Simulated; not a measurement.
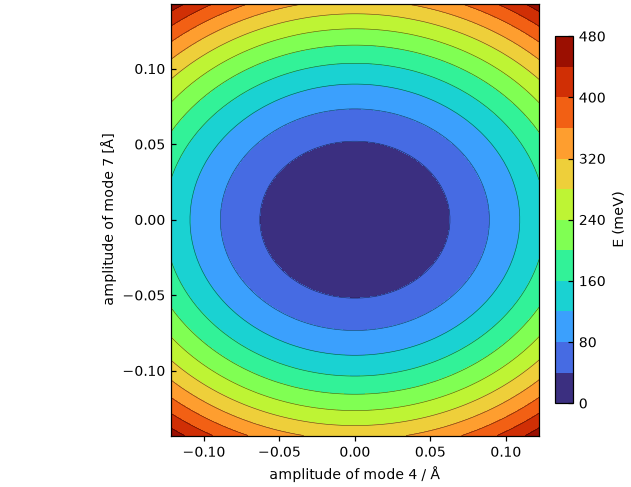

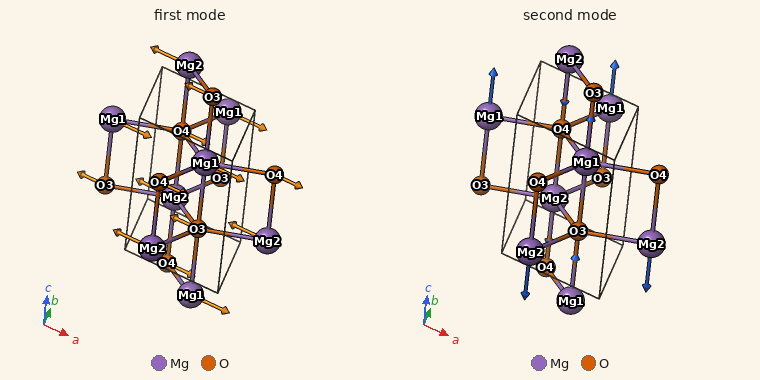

Energy landscape of MgO (P6_3/mmc, No. 194; 4 atoms in the cell). 
- The energy is mapped over two normal modes frozen in (zone-centre modes of the 4-atom cell of this scan).
- The first coordinate is: amplitude of mode 4 (288 cm⁻¹), largest displacement; the second: amplitude of mode 7 (405 cm⁻¹), largest displacement.
- Nothing is relaxed (the cell and all other modes fixed).
- The grid has 11 × 11 points; 36 points were computed and 85 follow by symmetry.
- Points are written as (first, second).
- All energies are given in meV per cell relative to the lowest grid point.
- Level of theory: DFT PBEsol, scalar-relativistic, plane waves, PAW. Settings: cutoff 520 eV, k-mesh 9×9×6 in the order of the run's cell vectors, gaussian smearing 0.05 eV, no spin polarisation.

Drawn: filled contours. Between grid points the surface is interpolated. The second picture is the structure at the lowest point

Q: Describe this landscape.

A: The lowest grid point is at (0.000 Å, 0.000 Å). No other kind of well shows on this grid. The highest grid point, (−0.122 Å, −0.143 Å), lies 462 meV above the lowest. The gap on the k-mesh is 3.3 eV at the lowest point and runs from 3.2 to 3.3 eV over the map.

The whole map (36 points run) took 2.6 min on 1 thread of AMD EPYC 9R45 96-Core Processor (Zen 5), on a shared host.

PAW datasets: the set soft_1.
